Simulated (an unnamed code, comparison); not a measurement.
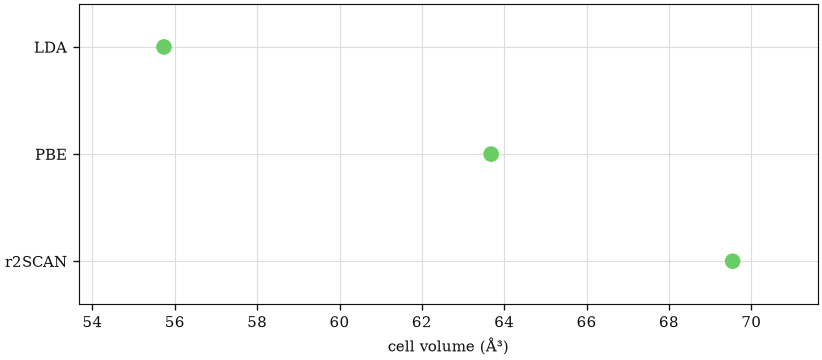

The plot gives the volume of the conventional cell of MnAs (hexagonal NiAs-type (alpha)), space group P6_3/mmc (No. 194) by several levels of theory; the measured value is left out.

Calculation (unnamed code): density functional and related methods for the ideal system with static nuclei, beside a published experiment.

- measurement temperature: 298 K

The measurement: single-crystal X-ray diffraction; crystal grown from melt at 1 GPa.

Settings: LDA: 420 eV, k mesh 14×14×8, own relaxed cell; PBE: 420 eV, k mesh 12×12×8, own relaxed cell; r2SCAN: 500 eV, k mesh 12×12×8, own relaxed cell.

Question: What does the experiment give, and which level comes nearest?

Answer: The measured value is 68.277 ± 0.016 Å³. Nearest: r2SCAN. From nearest to farthest: r2SCAN 69.55 (+1.9 %); PBE 63.68 (−6.7 %); LDA 55.74 (−18 %) (values in Å³). The measurement lies within the span of the levels.

Note: about the measurement: room-temperature value, in the ferromagnetic state; crystal quenched from 900 °C under 1 GPa; about the measurement and the calculation: same conventional hexagonal cell with two formula units, room temperature against static; runs made as convergence tests (coarser mesh, lower cutoff, thinner slab) are left out here.

Notes kept with the whole set of runs made for this paper; some concern runs or levels that aren't shown here:
- the LDA run may lie on a higher electronic state than the lowest, so its differences and fits are less sure
- Formation energies are given only at levels where the runs of the elements are part of this collection.
- Several LDA runs start on purpose from the saved state of the run before and warn of a different spin seed; their moments stay within 0.005 μB of the ground state's.
- Several PBE (300 eV and coarse mesh) runs start on purpose from the saved state of the run before and warn of a different spin seed; their moments stay within 0.005 μB of the ground state's.
- Several PBE runs start on purpose from the saved state of the run before and warn of a different spin seed; their moments stay within 0.005 μB of the ground state's.
- The LDA cell ends -18 % in volume from the measured start cell (a check made for this comparison, not a message of the program); values at this cell carry that error.
- The PBE (300 eV and coarse mesh) energy-volume fit is poor and is not used.
- The PBE energy-volume fit is poor and is not used.
- The PBE without spin polarisation cell ends -17 % in volume from the measured start cell (a check made for this comparison, not a message of the program); values at this cell carry that error.
- The PBE without spin polarisation relaxation changes the shape of the cell by up to 6 % along one direction and so leaves the measured structure; properties taken at that cell are left out.
- The couplings of PBE about the ferromagnetic order favour another modulation; the mean field temperature of 843 K belongs to that modulation and is not compared.
- The r2SCAN energy-volume fit is poor and is not used.
- Under LDA the reported kind of order, in which the properties are taken, lies 1.6 meV/atom above the lowest one computed (antiferromagnetic, propagation vector (0, 0, 1/2) of the conventional cell).

Run times: 5 of the runs behind this (unnamed code; inputs of 4 atoms) took 25 s to 3.3 min of wall time each (median 77 s), on 1 to 4 threads of various Arm Neoverse and Intel Xeon processors. Of these: r2SCAN fixed-volume relaxation, 25 s on 4 threads; LDA cell relaxation, 77 s on 2 threads; PBE cell relaxation (2 runs), 51 s to 3.3 min each on 2 to 4 threads. Launch command of the longest: `dft run input.yaml --threads 2 --pin off --max-ram 5120MiB --backend cpu --events-out ev --progress --plain --runs-dir out`. Each time covers all that its run computed. The hosts were shared, so the times are rough. The unnamed code was a development build.
